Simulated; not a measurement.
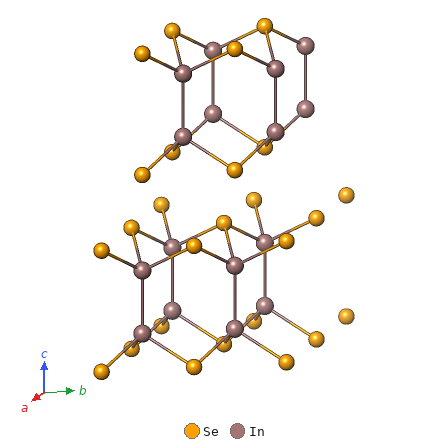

System: Pt on a slab of content InSe. The picture shows the clean slab (repeated in the plane, vacuum cut away).

Structure:
```xyz
8
Lattice="4.0364 0.0000 0.0000 -2.0182 3.4956 0.0000 0.0000 0.0000 30.6639" Properties=species:S:1:pos:R:3 pbc="T T T"
Se    0.0000    0.0000    8.5000
In    2.0182    1.1652    9.7827
In    2.0182    1.1652   12.5758
Se    0.0000    0.0000   13.8606
Se    2.0182    1.1652   16.8033
In    0.0000    2.3304   18.0860
In    0.0000    2.3304   20.8792
Se    2.0182    1.1652   22.1639
```

Input of one of the runs behind the figure:
```
crystal:
  lattice:
    - [4.0363944497, 0.0, 0.0]
    - [-2.0181972249, 3.4956201332, 0.0]
    - [0.0, 0.0, 32.6639201529]
  atoms:
    - { symbol: Se, position: [0.0, 0.0, 0.2602259606] }
    - { symbol: In, position: [0.6666666667, 0.3333333333, 0.2994959592] }
    - { symbol: In, position: [0.6666666667, 0.3333333333, 0.3850072874] }
    - { symbol: Se, position: [0.0, 0.0, 0.4243396077] }
    - { symbol: Se, position: [0.6666666667, 0.3333333333, 0.5144307545] }
    - { symbol: In, position: [0.3333333333, 0.6666666667, 0.553700753] }
    - { symbol: In, position: [0.3333333333, 0.6666666667, 0.6392120813] }
    - { symbol: Se, position: [0.6666666667, 0.3333333333, 0.6785444016] }
    - { symbol: Pt, position: [0.6666666667, 0.3333333333, 0.756918338], spin: 2.0 }
basis:
  ecutwfc: 420
kpoints:
  mp_grid: { grid: [9, 9, 1] }
hamiltonian:
  xc: pbe
  dispersion: d3bj
scf:
  occupations: { method: gaussian, width: 0.05 }
output:
  forces: true
  eigenvalues: true
  populations: true
  write_density: true
  write_potential: true
  elf: true
  volumetric_format: npy
magnetization:
  spin_polarized: true
relax:
  adjacent_minimum: "off"
  f_tol: 0.03
  max_steps: 70
  constraints: [{ sites: [0, 1, 2, 3] }]
efield:
  axis: 3
  dipole_correction: true
  ramp_width: 0.04
```

Command:
```bash
dft run input.yaml --threads 2 --pin off --max-ram 5120MiB --backend cpu --events-out ev --progress --plain --runs-dir out
```

How it was computed, with an electronic-structure code: adsorption at several starting sites on a slab cut from the named crystal, one adsorbate a surface cell, the lower planes held, the adsorption energy counts from the clean slab and the free, spin-polarised adsorbate, negative where bound, plane waves with PAW datasets, Γ-centred k mesh. Level: PBE with D3(BJ), collinear spin.

- crystal formula: InSe
- crystal space group number: 160
- Miller index h: 0
- Miller index k: 0
- Miller index l: 1
- top plane: Se
- bottom plane: Se
- planes: 8
- surface cell: (1, 1)
- slab thickness as cut: 13.66 Å
- vacuum: 17 Å
- surface area: 14.11 Å²
- wave cutoff: 420 eV
- k mesh: 9×9×1
- occupations: Gaussian
- smearing width: 0.05 eV
- boundary: dipole corrected
- adsorbate: Pt

Sites are named by a rule of distances and placed in fractions of the cell vectors a and b; the slab's top layers relax too; key: 1 = top site at (0.67, 0.33); 2 = hollow site at (0.00, 0.00).

What does the calculation give for the adsorption energy of each starting site?

Among these starts the lowest is no. 2, at −5.359 eV; no. 1 is 2.629 eV higher.

```tsv
starting site	adsorption energy (eV)	height over highest slab atom (Å)	dipole change (e Å)
no. 1	-2.730	2.268	0.045
no. 2	-5.359	-0.889	0.013
```

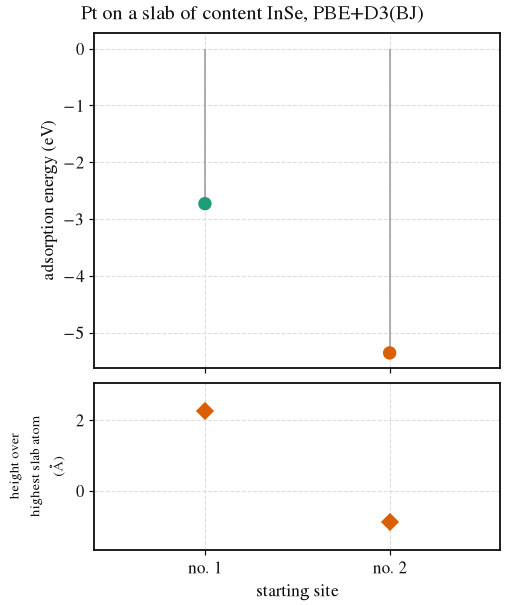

Keep in mind: bands overlap; odd k mesh can miss points on the zone edge; starting moments lost; xc potential rough in thin density.

Time and hardware: 3 timed runs behind this (PBE+D3(BJ) relaxation; inputs of 8 to 9 atoms) took 75 s to 7.3 min of wall time each, on 2 threads of Arm Neoverse V2 or Intel Xeon 6975P-C (Granite Rapids). The hosts were shared, so the times are rough. The program was a development build.
